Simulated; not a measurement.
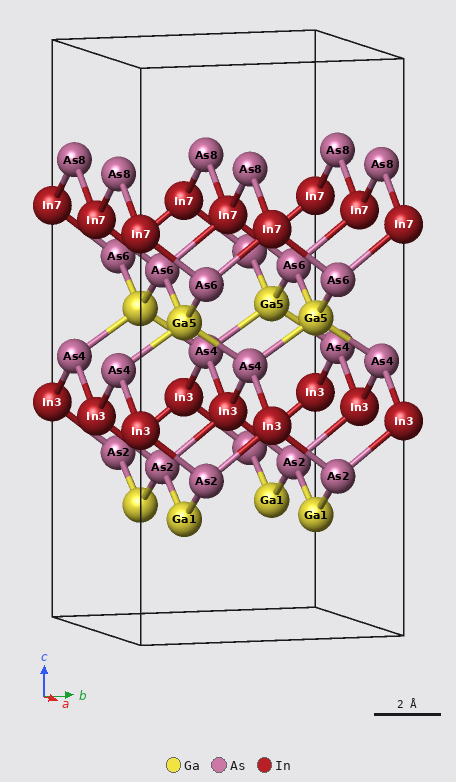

The input geometry (ball-and-stick view of the 2 × 2 repeat of the cell, with the vacuum cut short, seen slightly off an axis; atoms are numbered from 1 in the order of the input). An atom can appear more than once, as a periodic image. Near neighbours in the periodic cell (some may lie outside the picture): Ga has 2 As at 2.52 Å; As has 2 Ga at 2.52 Å and 2 In at 2.65 Å; In has 4 As at 2.65 Å; Ga has 4 As at 2.52 Å; As has 2 In at 2.65 Å.

# Run report: InGaAs2, single-point calculation (part 1 of 2)

The run: single-point calculation of InGaAs2 (slab, 8 atoms in the cell). Method and program: DFT PBE, scalar-relativistic, plane waves, PAW, no spin polarisation.

The structure derives from a Materials Project entry. It belongs to a series of runs on one base structure; here: (0 0 1) slab cut from the bulk. Figures and captions count atoms from 1; the log counts them from 0 in places.

What the program printed
```
Engine: dft, x86_64-unknown-linux-gnu
Pseudopotentials: kind: paw
Pseudopotential: Ga, paw, valence charge 13, recommended cutoff 420 eV (normal), Ga.paw
Pseudopotential: As, paw, valence charge 15, recommended cutoff 420 eV (normal), As.paw
Pseudopotential: In, paw, valence charge 13, recommended cutoff 420 eV (normal), In.paw
Functional definition: PBE
  parameter kappa = 0.804
  parameter beta = 0.06672455060314922
  exchange = pbe_x(kappa = kappa, mu = beta*pi^2/3)
  correlation = pbe_c(beta = beta)
Crystal: 8 atoms, lattice volume = 453.808 Å³
Basis set: ecut = 420 eV, 8769 PW (Γ), exchange–correlation on 60×60×360 points (8 copies of the dense FFT grid, shifted against one another)
Bands: 68, of which v1, the nominal top of the filled ones, is band 56 counted from 1 (55 counted from 0)
Symmetry: 4 space group operations
Space group: Pmm2 (ITA 25), of the structure as read, at distance tolerance 7.7e-5 Å
k-points: 25 of 64
Non-local potential: Ga, projectors of the file, l = 0: 2, l = 1: 2, l = 2: 3, l = 3: 1
Non-local potential: As, projectors of the file, l = 0: 2, l = 1: 2, l = 2: 3, l = 3: 1
Non-local potential: In, projectors of the file, l = 0: 2, l = 1: 2, l = 2: 2, l = 3: 2
PAW form: soft (Blöchl's): semilocal exchange-correlation on the pseudo side does not see the compensation charge
PAW one-centre angular grid: Ga, 590 points (default); XC on 64 Gauss nodes
PAW one-centre angular grid: As, 590 points (default); XC on 64 Gauss nodes
PAW one-centre angular grid: In, 590 points (default); XC on 64 Gauss nodes
Initial density: superposition of atomic densities (neutral atoms: chi_scale 0, normalization atom), corrected by the library's trained network
Initial wavefunctions: pseudopotential atomic-orbital guess
Functional: x = pbe(κ = 0.804, μ = 0.2195149727645171), c = pbe(β = 0.06672455060314922)
SCF iter   1: F=—  HF=-38185.388975 eV  |F-HF|=—  |Δ(HF+E_count)|=         —  Δρ=2.62e-3  dr2=1.07e-1  ethr=1.77e-3  p=-0.140 e·Å  D=-5.58e-2 V/Å  ΔV_dip=1.43 eV  dr2_dipole=4.22e-3  V_vac-E_F(+/−)=5.74/4.32 eV  ⟨swp⟩=6.8  Hψ=6731  notcnv=0  defer=22
efield: sawtooth ramp at fractional position 0.9800 (placed from the atoms, in the widest stretch of the axis that holds none; the zero of the levels goes with the place), width 0.0400; the density the first Hamiltonian is built on has a dipole p = -0.140 e·Å; the dipole correction subtracts the counter field D = -5.58e-2 V/Å, which shifts the + side's vacuum level by +1.43 eV against the − side's; the planar-averaged density in the ramp window peaks in size at 1.1e-5 e/Å³
preconditioner: auto → LDOS  [metal: Δε(μ)=0.026 eV  Ē_g=13.489 eV  σ=0.100 eV  W_gap=0.14  n_scr=80 (ndim 8)  ℏωp=14.8 eV  f_vac=0.488  D(μ)=6.35/eV (n_scr^D=32)  β→1.0]
SCF iter   2: F=—  HF=-38185.369658 eV  |F-HF|=—  |Δ(HF+E_count)|=   1.93e-2  Δρ=1.58e-3  dr2=2.63e-2  ethr=9.54e-5  p=-0.137 e·Å  D=-5.45e-2 V/Å  ΔV_dip=1.40 eV  dr2_dipole=1.04e-2  V_vac-E_F(+/−)=5.75/4.35 eV  ⟨swp⟩=2.0  Hψ=2871  notcnv=0  defer=121
SCF iter   3: F=—  HF=-38185.370839 eV  |F-HF|=—  |Δ(HF+E_count)|=   1.18e-3  Δρ=8.65e-4  dr2=1.39e-2  ethr=2.35e-5  p=-0.136 e·Å  D=-5.44e-2 V/Å  ΔV_dip=1.39 eV  dr2_dipole=4.46e-3  V_vac-E_F(+/−)=5.77/4.38 eV  ⟨swp⟩=2.0  Hψ=2454  notcnv=0  defer=121
SCF iter   4: F=—  HF=-38185.369259 eV  |F-HF|=—  |Δ(HF+E_count)|=   1.58e-3  Δρ=6.23e-4  dr2=5.57e-3  ethr=1.24e-5  p=-0.135 e·Å  D=-5.40e-2 V/Å  ΔV_dip=1.38 eV  dr2_dipole=3.23e-4  V_vac-E_F(+/−)=5.77/4.39 eV  ⟨swp⟩=2.0  Hψ=2425  notcnv=0  defer=121
SCF iter   5: F=—  HF=-38185.368426 eV  |F-HF|=—  |Δ(HF+E_count)|=   8.33e-4  Δρ=3.01e-4  dr2=2.41e-3  ethr=4.98e-6  p=-0.134 e·Å  D=-5.35e-2 V/Å  ΔV_dip=1.37 eV  dr2_dipole=3.84e-4  V_vac-E_F(+/−)=5.78/4.41 eV  ⟨swp⟩=2.0  Hψ=2369  notcnv=0  defer=121
SCF iter   6: F=—  HF=-38185.368095 eV  |F-HF|=—  |Δ(HF+E_count)|=   3.31e-4  Δρ=1.75e-4  dr2=7.30e-4  ethr=2.15e-6  p=-0.133 e·Å  D=-5.30e-2 V/Å  ΔV_dip=1.36 eV  dr2_dipole=2.02e-7  V_vac-E_F(+/−)=5.78/4.42 eV  ⟨swp⟩=2.1  Hψ=1905  notcnv=0  defer=121
SCF iter   7: F=—  HF=-38185.367998 eV  |F-HF|=—  |Δ(HF+E_count)|=   9.67e-5  Δρ=7.12e-5  dr2=8.29e-5  ethr=6.52e-7  p=-0.132 e·Å  D=-5.25e-2 V/Å  ΔV_dip=1.34 eV  dr2_dipole=4.52e-6  V_vac-E_F(+/−)=5.78/4.44 eV  ⟨swp⟩=2.0  Hψ=1756  notcnv=0  defer=121
SCF iter   8: F=—  HF=-38185.367980 eV  |F-HF|=—  |Δ(HF+E_count)|=   1.86e-5  Δρ=2.78e-5  dr2=1.50e-5  ethr=7.40e-8  p=-0.131 e·Å  D=-5.22e-2 V/Å  ΔV_dip=1.34 eV  dr2_dipole=6.04e-6  V_vac-E_F(+/−)=5.78/4.44 eV  ⟨swp⟩=2.0  Hψ=2508  notcnv=0  defer=123
SCF iter   9: F=—  HF=-38185.367983 eV  |F-HF|=—  |Δ(HF+E_count)|=   3.10e-6  Δρ=1.31e-5  dr2=1.22e-6  ethr=1.34e-8  p=-0.131 e·Å  D=-5.22e-2 V/Å  ΔV_dip=1.34 eV  dr2_dipole=7.68e-10  V_vac-E_F(+/−)=5.78/4.44 eV  ⟨swp⟩=2.0  Hψ=2477  notcnv=0  defer=124
SCF iter  10: F=—  HF=-38185.367984 eV  |F-HF|=—  |Δ(HF+E_count)|=   8.20e-7  Δρ=5.18e-6  dr2=4.01e-7  ethr=1.09e-9  p=-0.131 e·Å  D=-5.21e-2 V/Å  ΔV_dip=1.34 eV  dr2_dipole=1.03e-7  V_vac-E_F(+/−)=5.78/4.44 eV  ⟨swp⟩=2.0  Hψ=2468  notcnv=0  defer=124
SCF iter  11: F=-38185.367984 eV  HF=-38185.367984 eV  |F-HF|=4.01e-8  |Δ(HF+E_count)|=   1.43e-7  Δρ=2.10e-6  dr2=7.83e-8  ethr=8.93e-11  p=-0.131 e·Å  D=-5.21e-2 V/Å  ΔV_dip=1.33 eV  dr2_dipole=1.84e-8  V_vac-E_F(+/−)=5.78/4.44 eV  ⟨swp⟩=15.5  Hψ=13063  notcnv=0
SCF 1 converged in 11 iterations: F = -38185.367984 eV  dr2 = 7.83e-8
  greatest PAW one-centre occupation: 0.999 electrons in one spin orbital (limit 2), on the As atom at site 7 (counted from 0), in its partial waves of l = 2
```

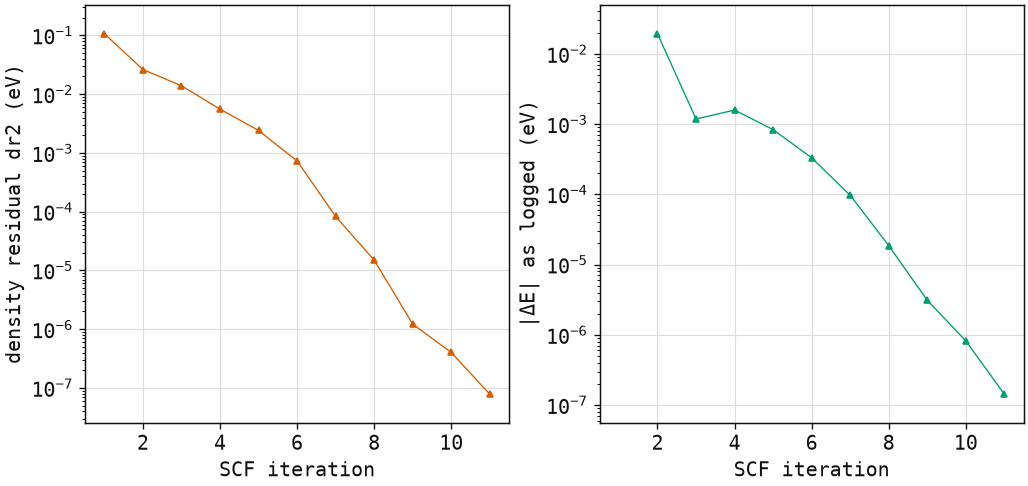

Convergence of the self-consistent field: density residual dr2 and size of the energy change against the SCF iteration. The residual falls at every step.

```
WARN: The output density's exchange-correlation potential varies sharply where the density is thin. Do not read a vacuum level from v_tot or v_xc, or from such a field of the output density. On a cell that repeats whose density bears no net charge and no dipole along the vacuum's axis use v_es (v_loc + v_h of the components); under efield.dipole_correction with no amplitude use v_es + v_field, which holds any external_charges[].barrier, or the levels of the report's work_function block, which leave it out; under a non-zero efield.amplitude the vacuum is tilted and has no level; on a cell that repeats and bears such a dipole with no correction it is tilted too, and efield.dipole_correction with no amplitude gives each side of its ramp a level where efield: is served; in a cell that repeats whose density bears a net charge (total_charge, or a fill off its count) it is curved and has none; of a slab under crystal.periodic whose density bears no net charge use v_es, which has a level on each side, short of where the two are joined; of another it falls or rises all the way out and has none; of a slab beside external_charges read slab_vacuum_level instead, which it has where they leave it neutral. The grid or the basis barely resolves most such structure, and the values can differ between equally converged runs; as a rule a tighter scf.convergence.dr2_threshold does not remove it. Where the density itself ripples (under the LDA too) a higher basis.ecutwfc lessens it. The files hold the spikes' plane waves up to the density's cutoff. Files: v_tot_of_output_density and the like, and their columns of v_z.tsv (output.write_potential); v_xc_of_output_density and the like, and their columns of v_comp_z.tsv (output.write_potential_components). Measured: with its Gaussian average of σ = 0.25 Å subtracted twice, the exchange-correlation potential is over 0.1 eV at 82 of the grid points where the equally averaged density (valence and model cores) is under 1e-3 e/Å³, and 0.257 eV at the most among them, at an averaged density of 9.9e-4 e/Å³. The input density's (outcome.potential() and, of a run that writes arrays, v_tot and v_xc) is over 0.1 eV, so measured, at 45 points of its own thin density, 0.257 eV at the most. See output.write_potential in the manual, Limitations
SCF converged after 11 iterations
Free energy (F): -38185.367984 eV
Harris-Foulkes:  -38185.367984 eV  (|F-HF|=4.01e-8)
Internal energy: -38185.331937 eV  (E = F + TS)
E sigma→0 (E₀):  -38185.349960 eV
Entropy (-TS):   -0.036047 eV (-4.506 meV/atom)
Fermi energy:    0.705578 eV
Dipole field:    D = -0.052237 V/Å  (p = -0.131005 e·Å, saw-weighted, corrected)
Work function:   Φ+ = 5.7812 eV   Φ− = 4.4432 eV
Levels:          The Fermi level and band energies are counted from a zero that moves with the ramp; work functions are not
--- Per-component energies (eV) ---
  E_band       = -2045.556928
  E_kinetic    = 1122.813526
  E_local      = -91588.616617  (includes V_loc(G=0)·N_el)
  E_nonlocal   = -1103.163216
  E_hartree    = 45320.303181
  E_xc         = -881.598495
  E_vxc        = -625.431170  (∫ρ·V_xc dr)
  E_paw        = -19622.672341  (= ΣΔE_a)
  E_vpaw       = -491.764403  (= ΣTr[D̂ρ^β])
  E_aug_tail   = -0.000118  (compensation charges beyond the density's cutoff)
  E_efield     = 0.003422  (sawtooth field / dipole correction)
  E_vefield    = -0.017979  (∫n·V_field dr)
  E_ewald      = 28567.598722
  E_smearing   = -0.036047  (= −TS)
  E_closure    = 0.000000  (closes the sum)
  Σ components = -38185.367984   (vs F -38185.367984, Δ=0.00e0)
--- Forces (eV/Å), atoms counted from 1 ---
  atom   1  Ga    -0.00000000     0.00000000    -0.45213769
  atom   2  As     0.00000000     0.00000000     0.23087148
  atom   3  In     0.00000000     0.00000000     0.26918273
  atom   4  As    -0.00000000     0.00000000    -0.16338041
  atom   5  Ga     0.00000000     0.00000000     0.19695252
  atom   6  As    -0.00000000     0.00000000    -0.36392406
  atom   7  In     0.00000000     0.00000000     0.23272276
  atom   8  As     0.00000000     0.00000000     0.04968704
  max |Σ_I F_I| component: 2.56e-5 eV/Å
--- Stress (GPa, compression-positive) ---
       -0.225201       0.000000       0.000000
        0.000000       0.091100       0.000000
        0.000000       0.000000       0.525747
  P = ⅓ Tr σ = 0.1305 GPa (1.305 kbar)
--- Band table (eV; the first three rows and the last of 25) ---
  k-point 0: bands = ["-34.5469", "-34.5463", "-34.5301", "-34.4984", "-34.4919", "-34.4746", "-34.4697", "-34.4627", "-34.4566", "-34.4535", "-34.2156", "-34.2139", "-34.1889", "-34.1873", "-34.1798", "-34.1664", "-34.1428", "-34.0996", "-34.0108", "-34.0007", "-14.1312", "-14.0532", "-14.0407", "-14.0088", "-13.9954", "-13.9771", "-13.9562", "-13.9395", "-13.9182", "-13.8983", "-13.8865", "-13.8012", "-13.7816", "-13.7339", "-13.7033", "-13.1684", "-13.0750", "-13.0351", "-12.9907", "-12.9540", "-11.0961", "-10.5473", "-9.7904", "-8.8960", "-5.1694", "-3.9491", "-2.3976", "-1.4949", "-1.4819", "-1.0467", "-0.8037", "-0.6795", "0.0152", "0.1389", "0.7598", "0.9342", "1.6194", "2.1307", "2.3401", "2.5463", "2.8254", "3.3847", "3.6449", "4.1489", "4.2163", "4.8233", "5.1006", "5.8052"]
```

Timing: the PBE single point behind this (8 atoms in its input) took 54 s on one thread of Intel Xeon 6975P-C (Granite Rapids), with a peak memory of 0.96 GiB. Launch command: `dft run input.yaml --threads 1 --pin off --max-ram 2560MiB --backend cpu --events-out ev --progress --plain --runs-dir out`. The host was shared with other jobs. The program was a development build.
